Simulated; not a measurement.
# Geometry relaxation of Ti2O

- system: Ti2O (3 atoms in the cell)
- method: DFT r2SCAN, scalar-relativistic, plane waves, PAW, no spin polarisation

The structure derives from an entry of the Crystallography Open Database. It belongs to a series of runs on one base structure; here: equal strain along all axes, cell held, atoms relaxed: -2.0 %. Figures and captions count atoms from 1; the log counts them from 0 in places.

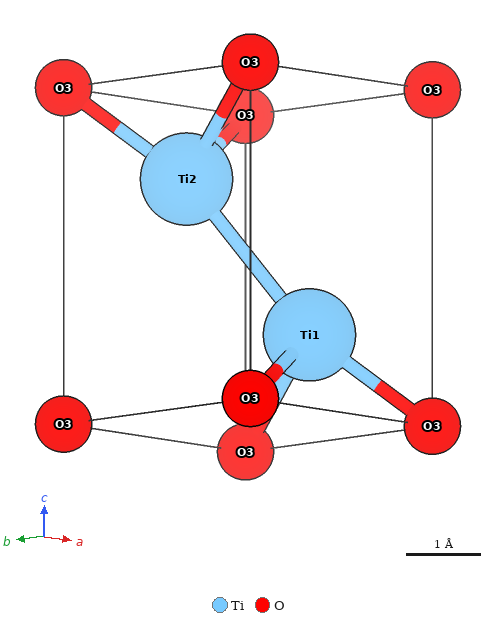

*The starting structure (ball-and-stick view of the cell of the calculation, seen at an oblique angle; atoms are numbered from 1 in the order of the input). An atom can appear more than once, as a periodic image.*

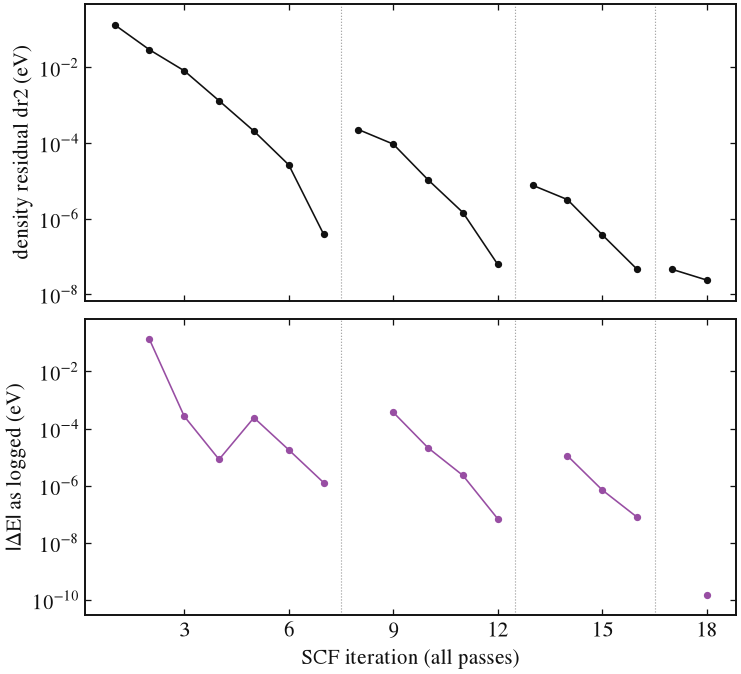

*Convergence of the self-consistent field: density residual dr2 and size of the energy change against the SCF iteration. Dotted lines part the SCF passes that the log prints in full.*

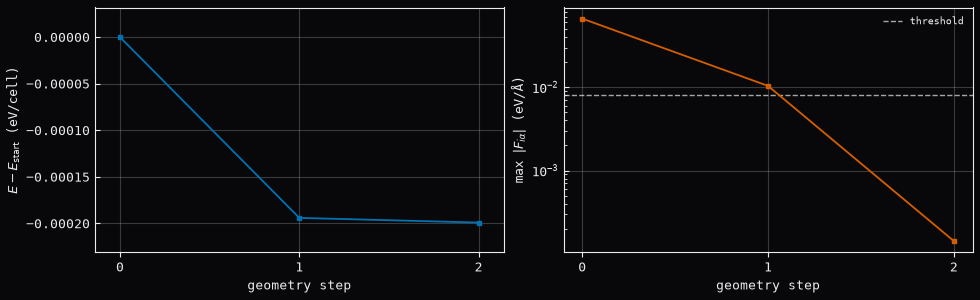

*Progress of the relaxation, step by step (the first geometry is step 0 here and step 1 in the log).*

After 2 geometry steps the energy has fallen by 0.2 meV per cell of the calculation. Largest force component: 0.067 eV/Å at the start, 0.00014 eV/Å at the end. No atom moves by more than 0.005 Å. The cell stays as it was. Distances before and after: Ti1–Ti2 2.742 → 2.737 Å. The space group stays P-3m1 (No. 164). (Atoms are counted from 1 in the order of the input.)

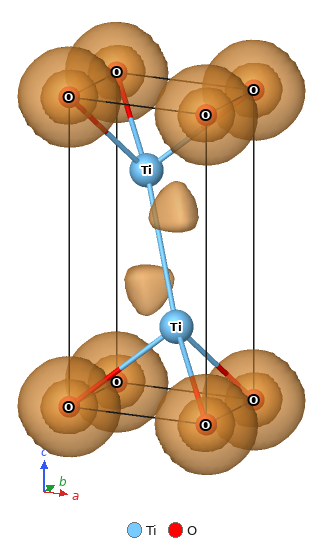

*Isosurface of the electron localisation function at 0.75 (orange), seen slightly off an axis. Core shells and regions of very low density are left out. Sticks mark near contacts. The outline is the cell set on symmetry axes.*

Along the contacts the grid gives the following. Ti–O (2.10 Å): the ELF is about 0.10 at the midpoint; a polar contact without a shared pair, in a metal. Ti–Ti (2.74 Å): the ELF is about 0.25 at the midpoint (no shared electron pair). In a PAW calculation such maps are meaningful between the atoms, not at the nuclei.

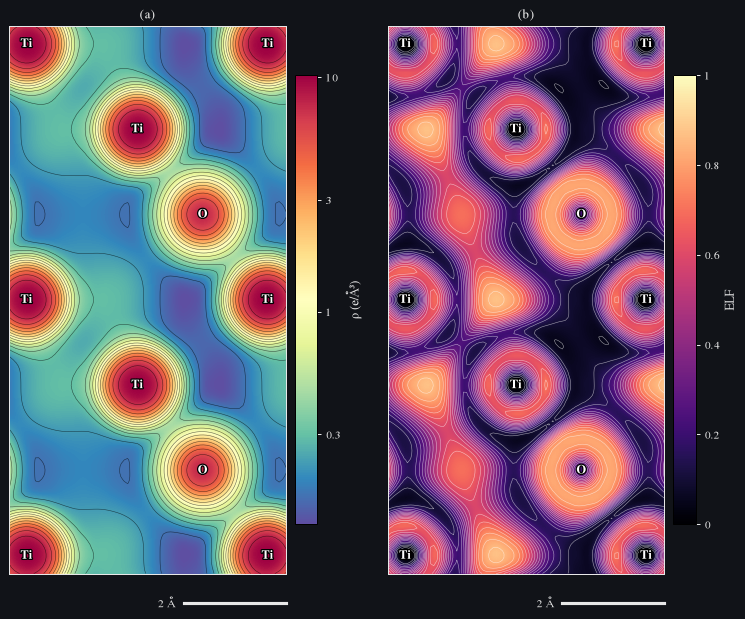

*(a) valence charge density (pseudo); (b) ELF on the (110) plane of the conventional cell.*

Atoms in the plane: Ti and O. Ti–O (2.10 Å): the density is about 0.46 e/Å³ at the midpoint; the ELF is about 0.10 at the midpoint; no shared pair; the contact is polar. Ti–Ti (2.74 Å): ρ is about 0.25 e/Å³ halfway; the ELF is about 0.25 at the midpoint; no localised pair between them. Away from the nuclei the density in this plane falls to 0.12 e/Å³ at its lowest.  The strong features right at Ti lie inside the PAW spheres (semicore, d or f shells) and say nothing about bonding.

These pictures come from the run below.

Input
```yaml
crystal:
  lattice:
    - [2.8924060747, 0.0, 0.0]
    - [-1.4462030374, 2.5048971388, 0.0]
    - [0.0, 0.0, 4.7177243654]
  atoms:
    - { symbol: Ti, position: [0.6666666667, 0.3333333333, 0.2694949102] }
    - { symbol: Ti, position: [0.3333333333, 0.6666666667, 0.7305050898] }
    - { symbol: O, position: [0.0, 0.0, 0.0] }
basis:
  ecutwfc: 500
kpoints:
  mp_grid: { grid: [24, 24, 12] }
hamiltonian:
  xc: r2scan
scf:
  occupations: { method: gaussian, width: 0.1 }
output:
  forces: true
  stress: true
  eigenvalues: true
  write_density: true
  write_potential: true
  elf: true
  volumetric_format: npy
relax:
  adjacent_minimum: "off"
  f_tol: 0.008
  max_steps: 40
```

Run as:
```bash
dft run input.yaml --threads 1 --pin off --max-ram 2560MiB --backend cpu --events-out ev --progress --plain --runs-dir out
```

Output
```
Warning: output.stress: scf.convergence.dr2_threshold = 6.4e-8 eV (the default of a walk held to its f_tol) is looser than the 3e-10 eV advised for a printed stress (1e-10 eV for each atom of the cell: 3). What an SCF threshold leaves in a stress goes as its square root, and in the free energy as the threshold itself, and one threshold admits the most on a small cell: of the crystals measured, under no hybrid functional and no lock of the moments, on runs that ended without the residual-converged pass, on stresses that held no estimate of that error, the worst erred by over 100 MPa in a component at 1e-7 eV an atom and by under 5 at 1e-10. Every solve of this run answers to scf.convergence.dr2_threshold, and the tensor of one is reported: a single SCF on the reported geometry and on this run's grids (its basis.xc_grid and basis.ecutrho_ratio typed), with scf.convergence.dr2_threshold at 3e-10 eV or tighter, prints it and tightens no other solve. Else set scf.convergence.dr2_threshold to 3e-10 eV or tighter. The threshold is an SCF's pass mark: one that does not reach it within its budget of iterations ends unconverged, or closes short of it on a stop that the run arms, and scf.convergence.dr2_threshold's page says what that costs each kind of run
Engine: dft, x86_64-unknown-linux-gnu
Pseudopotentials: kind: paw
Pseudopotential: Ti, paw, valence charge 12, recommended cutoff 500 eV (meta_gga), Ti.paw
Pseudopotential: O, paw, valence charge 6, recommended cutoff 500 eV (meta_gga), O.paw
Functional definition: r2SCAN
  parameter k0 = 0.174
  parameter k1 = 0.065
  parameter a1 = 4.9479
  exchange = r2scan_x(k0 = k0, k1 = k1, a1 = a1)
  correlation = r2scan_c
Crystal: 3 atoms, lattice volume = 34.181 Å³
Basis set: ecut = 500 eV, 869 PW (Γ), exchange–correlation on 96×96×144 points (64 copies of the dense FFT grid, shifted against one another)
Bands: 19, of which v1, the nominal top of the filled ones, is band 15 counted from 1 (14 counted from 0)
Symmetry: 12 space group operations
Space group: P-3m1 (ITA 164), of the structure as read, at distance tolerance 3.2e-5 Å
k-points: 667 of 6912
Non-local potential: Ti, projectors of the file, l = 0: 3, l = 1: 2, l = 2: 3, l = 3: 1
Non-local potential: O, projectors of the file, l = 0: 2, l = 1: 2, l = 2: 1
PAW form: soft (Blöchl's): semilocal exchange-correlation on the pseudo side does not see the compensation charge
PAW frozen core: Ti, regenerated for the run's functional (the file was generated under x = pbe(κ = 0.804, μ = 0.2195149727645171), c = pbe(β = 0.06672455060314922))
PAW frozen core: O, regenerated for the run's functional (the file was generated under x = pbe(κ = 0.804, μ = 0.2195149727645171), c = pbe(β = 0.06672455060314922))
PAW one-centre angular grid: Ti, 590 points (default); XC on 160 Gauss nodes
PAW one-centre angular grid: O, 302 points (default); XC on 160 Gauss nodes
Initial density: superposition of atomic densities (neutral atoms: chi_scale 0, normalization atom), corrected by the library's trained network
Initial wavefunctions: pseudopotential atomic-orbital guess
Functional: x = r2scan, c = r2scan; τ floored in thin density (d = 2e-4 eV/Å³)
SCF iter   1: F=—  HF=-5580.478659 eV  |F-HF|=—  |Δ(HF+E_count)|=         —  Δρ=2.02e-2  dr2=1.35e-1  dr2_τ=1.18e-1  ethr=1.77e-3  ⟨swp⟩=4.2  Hψ=48249  notcnv=0
preconditioner: auto → Kerker (q_TF=auto, 2.670 Å⁻¹)  [metal: Δε(μ)=0.013 eV  Ē_g=9.121 eV  σ=0.100 eV  W_gap=0.07  n_scr=10 (ndim 8)  ℏωp=23.8 eV  f_vac=0.000  D(μ)=0.86/eV (n_scr^D=2)]
SCF iter   2: F=—  HF=-5580.612716 eV  |F-HF|=—  |Δ(HF+E_count)|=   1.34e-1  Δρ=8.94e-3  dr2=2.95e-2  dr2_τ=1.87e-3  ethr=4.49e-4  ⟨swp⟩=2.0  Hψ=25345  notcnv=0  defer=1
SCF iter   3: F=—  HF=-5580.612445 eV  |F-HF|=—  |Δ(HF+E_count)|=   2.70e-4  Δρ=4.01e-3  dr2=8.18e-3  dr2_τ=3.11e-4  ethr=9.82e-5  ⟨swp⟩=2.0  Hψ=15396  notcnv=0  defer=1
SCF iter   4: F=—  HF=-5580.612437 eV  |F-HF|=—  |Δ(HF+E_count)|=   8.34e-6  Δρ=2.06e-3  dr2=1.32e-3  dr2_τ=1.51e-4  ethr=2.73e-5  ⟨swp⟩=2.0  Hψ=16556  notcnv=0  defer=1
SCF iter   5: F=—  HF=-5580.612196 eV  |F-HF|=—  |Δ(HF+E_count)|=   2.41e-4  Δρ=4.73e-4  dr2=2.08e-4  dr2_τ=1.19e-5  ethr=4.38e-6  ⟨swp⟩=2.0  Hψ=16924  notcnv=0  defer=1
SCF iter   6: F=—  HF=-5580.612178 eV  |F-HF|=—  |Δ(HF+E_count)|=   1.81e-5  Δρ=2.45e-4  dr2=2.66e-5  dr2_τ=8.56e-7  ethr=6.94e-7  ⟨swp⟩=2.0  Hψ=16046  notcnv=0  defer=1
SCF iter   7: F=-5580.612177 eV  HF=-5580.612177 eV  |F-HF|=4.46e-8  |Δ(HF+E_count)|=   1.29e-6  Δρ=3.42e-5  dr2=3.92e-7  dr2_τ=1.70e-8  ethr=5.33e-9  ⟨swp⟩=7.3  Hψ=81744  notcnv=0
SCF 1 converged in 7 iterations: F = -5580.612177 eV  dr2 = 3.92e-7
  greatest PAW one-centre occupation: 1.002 electrons in one spin orbital (limit 2), on the Ti atom at site 1 (counted from 0), in its partial waves of l = 1
relax step   1: F+E_penalty+E_count = -5580.61217705 eV  Δ(F+E_penalty+E_count) = +0.000e0 eV  max|allowed force component| = 6.676e-2 eV/Å  Δτ_max = 0.0000 Å  (7 SCF iters, dr2 threshold 1.60e-6 eV, accepted)
Initial density: handed on by an earlier stage of this run
Initial wavefunctions: those handed on with the density
iter 1 solved again at ethr=7.89e-7 eV; its pass at ethr=3.10e-3 eV (dr2=2.37e-4 eV) is discarded
SCF iter   1: F=—  HF=-5580.612023 eV  |F-HF|=—  |Δ(HF+E_count)|=         —  Δρ=5.19e-4  dr2=2.28e-4  dr2_τ=8.45e-4  ethr=7.89e-7  ⟨swp⟩=1.0  Hψ=41385  notcnv=0
preconditioner: auto → Kerker (q_TF=auto, 2.670 Å⁻¹)  [metal: Δε(μ)=0.001 eV  Ē_g=8.904 eV  σ=0.100 eV  W_gap=0.01  n_scr=10 (ndim 8)  ℏωp=23.8 eV  f_vac=0.000  D(μ)=0.88/eV (n_scr^D=2)]
SCF iter   2: F=—  HF=-5580.612394 eV  |F-HF|=—  |Δ(HF+E_count)|=   3.72e-4  Δρ=2.97e-4  dr2=9.41e-5  dr2_τ=8.89e-7  ethr=7.60e-7  ⟨swp⟩=2.1  Hψ=20245  notcnv=0
SCF iter   3: F=—  HF=-5580.612373 eV  |F-HF|=—  |Δ(HF+E_count)|=   2.12e-5  Δρ=1.20e-4  dr2=1.07e-5  dr2_τ=4.93e-7  ethr=3.14e-7  ⟨swp⟩=2.2  Hψ=16034  notcnv=0
SCF iter   4: F=—  HF=-5580.612371 eV  |F-HF|=—  |Δ(HF+E_count)|=   2.30e-6  Δρ=5.26e-5  dr2=1.46e-6  dr2_τ=8.61e-8  ethr=3.56e-8  ⟨swp⟩=2.0  Hψ=14877  notcnv=0
SCF iter   5: F=-5580.612371 eV  HF=-5580.612371 eV  |F-HF|=2.14e-8  |Δ(HF+E_count)|=   6.96e-8  Δρ=1.84e-5  dr2=6.19e-8  dr2_τ=7.27e-9  ethr=9.29e-10  ⟨swp⟩=9.0  Hψ=81735  notcnv=0
SCF 2 converged in 5 iterations: F = -5580.612371 eV  dr2 = 6.19e-8
relax step   2: F+E_penalty+E_count = -5580.61237090 eV  Δ(F+E_penalty+E_count) = -1.939e-4 eV  max|allowed force component| = 1.038e-2 eV/Å  Δτ_max = 0.0025 Å  (5 SCF iters, dr2 threshold 2.79e-7 eV, accepted)
SCF iter   1: F=—  HF=-5580.612365 eV  |F-HF|=—  |Δ(HF+E_count)|=         —  Δρ=9.15e-5  dr2=7.68e-6  dr2_τ=2.82e-5  ethr=2.57e-7  ⟨swp⟩=2.0  Hψ=25446  notcnv=0
preconditioner: auto → Kerker (q_TF=auto, 2.670 Å⁻¹)  [metal: Δε(μ)=0.003 eV  Ē_g=8.906 eV  σ=0.100 eV  W_gap=0.02  n_scr=10 (ndim 8)  ℏωp=23.8 eV  f_vac=0.000  D(μ)=0.88/eV (n_scr^D=2)]
SCF iter   2: F=—  HF=-5580.612376 eV  |F-HF|=—  |Δ(HF+E_count)|=   1.12e-5  Δρ=5.20e-5  dr2=3.21e-6  dr2_τ=3.22e-8  ethr=2.56e-8  ⟨swp⟩=2.5  Hψ=27075  notcnv=0
SCF iter   3: F=—  HF=-5580.612376 eV  |F-HF|=—  |Δ(HF+E_count)|=   7.10e-7  Δρ=2.28e-5  dr2=3.76e-7  dr2_τ=1.57e-8  ethr=1.07e-8  ⟨swp⟩=2.1  Hψ=15811  notcnv=0
SCF iter   4: F=-5580.612376 eV  HF=-5580.612376 eV  |F-HF|=2.14e-8  |Δ(HF+E_count)|=   7.95e-8  Δρ=9.71e-6  dr2=4.61e-8  dr2_τ=3.11e-9  ethr=2.13e-10  ⟨swp⟩=6.0  Hψ=70584  notcnv=0
SCF 3 converged in 4 iterations: F = -5580.612376 eV  dr2 = 4.61e-8
relax step   3: F+E_penalty+E_count = -5580.61237554 eV  Δ(F+E_penalty+E_count) = -4.643e-6 eV  max|allowed force component| = 1.421e-4 eV/Å  Δτ_max = 0.0005 Å  (4 SCF iters, accepted)
iter 1 solved again at ethr=1.54e-10 eV; its pass at ethr=3.10e-3 eV (dr2=4.61e-8 eV) is discarded
SCF iter   1: F=—  HF=-5580.612376 eV  |F-HF|=—  |Δ(HF+E_count)|=         —  Δρ=9.71e-6  dr2=4.61e-8  dr2_τ=3.11e-9  ethr=1.54e-10  ⟨swp⟩=1.0  Hψ=70069  notcnv=0
preconditioner: auto → Kerker (q_TF=auto, 2.670 Å⁻¹)  [metal: Δε(μ)=0.003 eV  Ē_g=8.907 eV  σ=0.100 eV  W_gap=0.02  n_scr=10 (ndim 8)  ℏωp=23.8 eV  f_vac=0.000  D(μ)=0.88/eV (n_scr^D=2)]
SCF iter   2: F=-5580.612376 eV  HF=-5580.612376 eV  |F-HF|=1.10e-8  |Δ(HF+E_count)|=  1.55e-10  Δρ=6.15e-6  dr2=2.39e-8  dr2_τ=1.00e-9  ethr=1.54e-10  ⟨swp⟩=6.3  Hψ=58636  notcnv=0
SCF 4 converged in 2 iterations: F = -5580.612376 eV  dr2 = 2.39e-8
SCF converged after 2 iterations
Free energy (F): -5580.612376 eV
Harris-Foulkes:  -5580.612376 eV  (|F-HF|=1.10e-8)
Internal energy: -5580.607971 eV  (E = F + TS)
E sigma→0 (E₀):  -5580.610173 eV
Entropy (-TS):   -0.004404 eV (-1.468 meV/atom)
Fermi energy:    16.579012 eV
--- Per-component energies (eV) ---
  E_band       = -258.243469
  E_kinetic    = 730.361207
  E_local      = -1663.509566  (includes V_loc(G=0)·N_el)
  E_nonlocal   = 61.469236
  E_hartree    = 681.296395
  E_xc         = -262.893046
  E_vxc        = -376.033358  (∫ρ·V_xc dr)
  E_paw        = -2274.160715  (= ΣΔE_a)
  E_vpaw       = -397.989460  (= ΣTr[D̂ρ^β])
  E_aug_tail   = 0.001193  (compensation charges beyond the density's cutoff)
  E_vtau       = 24.864393  (kinetic-family band-sum trace: ∫τ·v_τ [+ j·A + Jᵃ·Aᵃ] dr)
  E_ewald      = -2852.633820
  E_core_change = -0.538855  (= ΣΔE_core)
  E_smearing   = -0.004404  (= −TS)
  E_closure    = -0.000000  (closes the sum)
  Σ components = -5580.612376   (vs F -5580.612376, Δ=0.00e0)
--- Forces (eV/Å), atoms counted from 1 ---
  atom   1  Ti     0.00000000     0.00000000     0.00006528
  atom   2  Ti    -0.00000000    -0.00000000    -0.00006528
  atom   3  O      0.00000000     0.00000000     0.00000000
  max |Σ_I F_I| component: 9.25e-18 eV/Å
--- Stress (GPa, compression-positive) ---
       13.405424       0.000000      -0.000000
        0.000000      13.405424       0.000000
       -0.000000       0.000000      13.995847
  P = ⅓ Tr σ = 13.6022 GPa (136.022 kbar)
--- Band table (eV; the first three rows and the last of 667) ---
  k-point 0: bands = ["-43.0178", "-42.8494", "-18.7411", "-17.8943", "-17.8943", "-17.8106", "-17.7907", "-17.7907", "-6.2371", "8.1853", "9.9376", "9.9376", "12.4864", "16.1807", "16.7982", "17.1770", "17.1770", "17.7485", "17.7485"]
  k-point 1: bands = ["-43.0156", "-42.8517", "-18.7265", "-17.8933", "-17.8933", "-17.8273", "-17.7917", "-17.7917", "-6.2318", "8.1510", "9.9324", "9.9324", "12.5727", "16.0511", "16.9305", "17.1607", "17.1607", "17.7075", "17.7075"]
  k-point 2: bands = ["-43.0092", "-42.8584", "-18.6836", "-17.8906", "-17.8906", "-17.8761", "-17.7944", "-17.7944", "-6.2176", "8.0610", "9.9182", "9.9182", "12.8157", "15.8005", "17.0846", "17.0846", "17.1818", "17.7608", "17.7608"]
  k-point 666: bands = ["-42.8263", "-42.8263", "-18.4393", "-18.4393", "-18.3227", "-18.3047", "-17.9163", "-17.9163", "-5.7096", "8.2237", "8.2237", "8.9872", "14.9072", "15.5732", "15.5732", "17.9617", "17.9617", "18.2187", "19.6315"]
--- Relaxed structure (3 steps of the walk, 3 accepted, 0 SCFs on fresh bases) ---
  F+E_penalty+E_count = -5580.61237554 eV   max|allowed force component| = 1.421e-4 eV/Å
  atoms:
    - { symbol: Ti, position: [0.6666666666666666, 0.3333333333333333, 0.2701342011302435] }
    - { symbol: Ti, position: [0.33333333333333337, 0.6666666666666666, 0.7298657988697563] }
    - { symbol: O, position: [-1.404829509839374e-35, 4.2714771145496164e-36, 0.0] }
```

Trajectory as extended XYZ (Å, eV, eV/Å), 3 frames, from step=1 to step=3
```
3
Lattice="2.8924 0.0000 0.0000 -1.4462 2.5049 0.0000 0.0000 0.0000 4.7177" Properties=species:S:1:pos:R:3:forces:R:3 step=1 energy=-5580.61218
Ti    1.4462    0.8350    1.2714    0.0000   0.0000   0.0668
Ti    0.0000    1.6699    3.4463    0.0000   0.0000  -0.0668
O     0.0000    0.0000    0.0000    0.0000   0.0000   0.0000
3
Lattice="2.8924 0.0000 0.0000 -1.4462 2.5049 0.0000 0.0000 0.0000 4.7177" Properties=species:S:1:pos:R:3:forces:R:3 step=2 energy=-5580.61237
Ti    1.4462    0.8350    1.2739    0.0000   0.0000   0.0104
Ti    0.0000    1.6699    3.4438    0.0000   0.0000  -0.0104
O     0.0000    0.0000    0.0000    0.0000   0.0000   0.0000
3
Lattice="2.8924 0.0000 0.0000 -1.4462 2.5049 0.0000 0.0000 0.0000 4.7177" Properties=species:S:1:pos:R:3:forces:R:3 step=3 energy=-5580.61238
Ti    1.4462    0.8350    1.2744    0.0000   0.0000   0.0001
Ti    0.0000    1.6699    3.4433    0.0000   0.0000  -0.0001
O     0.0000    0.0000    0.0000    0.0000   0.0000   0.0000
```

Summary

```json
{"quantity": "outcome", "value": "converged"}
{"quantity": "space group (tolerance 0.01 Å)", "value": "P-3m1 (164)"}
{"quantity": "electrons treated", "value": "30"}
{"quantity": "free energy", "value": "−5580.6124 eV"}
{"quantity": "Fermi energy", "value": "16.579 eV"}
{"quantity": "gap on the k-point mesh", "value": "none (metallic)"}
{"quantity": "pressure", "value": "13.60 GPa"}
{"quantity": "final volume", "value": "34.18 Å³"}
{"quantity": "largest force (length of the vector) at the end", "value": "under 0.001 eV/Å"}
{"quantity": "final cell", "value": "a = 2.892 Å, b = 2.892 Å, c = 4.718 Å, α = 90.00°, β = 90.00°, γ = 120.00°"}
{"quantity": "hardware", "value": "1 thread of Intel Xeon (Granite Rapids), 32 GiB of memory available, shared host"}
{"quantity": "wall time", "value": "1.8 min"}
{"quantity": "peak memory", "value": "1.1 GiB"}
```

Notes

Warnings of the run: the SCF threshold is looser than advised for the printed stress. The cell is under a pressure of 13.6 GPa at this level, so it is not at its volume of zero pressure.
